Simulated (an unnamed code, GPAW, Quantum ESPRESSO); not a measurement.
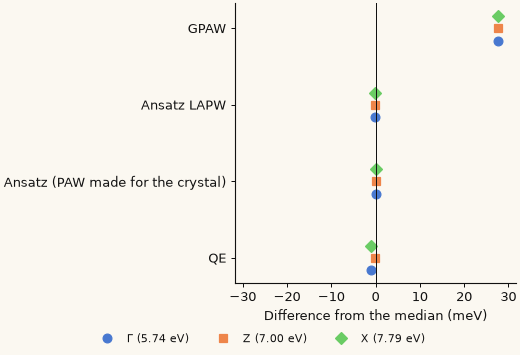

Lowest conduction level at each named k point, counted from the valence-band top at Γ, for SiO₂, space group P4_32_12, 12 atoms in the cell; a = 4.976 Å, c = 6.901 Å (tetragonal axes). Four runs by three programs used PBE (no spin polarisation, no spin-orbit coupling) on the same cell and 6×6×4 k mesh. The plot shows each result less the median of the plane-wave and all-electron runs, which the legend gives. The cell is at 5 GPa in Quantum ESPRESSO.

What spread should one expect between these programs?

The plane-wave and all-electron programs (Quantum ESPRESSO, unnamed-code LAPW, GPAW and the unnamed code (PAW made for the crystal)) agree within 29 meV at these points.

```
                          program          kind  valence electrons  Γ (eV)  Z (eV)  X (eV)
                 Quantum ESPRESSO   plane waves                 64   5.734   6.999   7.787
unnamed code (PAW made for the crystal)  all-electron                  –   5.736   7.000   7.788
                     unnamed LAPW  all-electron                  –   5.735   6.999   7.788
                             GPAW   plane waves                 64   5.763   7.027   7.816
```

Settings. SSSP 1.3 efficiency PBE, 748 eV cutoff, Fermi-Dirac smearing of 0.05 eV (Quantum ESPRESSO 7.5). PAW data sets made for the crystal, Fermi-Dirac smearing of 0.05 eV (unnamed code). all-electron LAPW, 6×6×4 k mesh in the self-consistent step, Fermi-Dirac smearing of 0.05 eV (unnamed code). GPAW PAW data sets (gpaw-data 1.2.1), 800 eV cutoff, Fermi-Dirac smearing of 0.05 eV (GPAW).

LDA, GGA and most meta-GGA functionals understate gaps. The usual form of SiO2 is α-quartz.

Wall time of the runs with 12 atoms in the input: unnamed code (2 runs), 58 s to 2.9 min each on 8 threads of AMD EPYC (Zen 3). Each time covers all that its run computed. The hosts were shared, so the times are rough. The unnamed code was a development build.
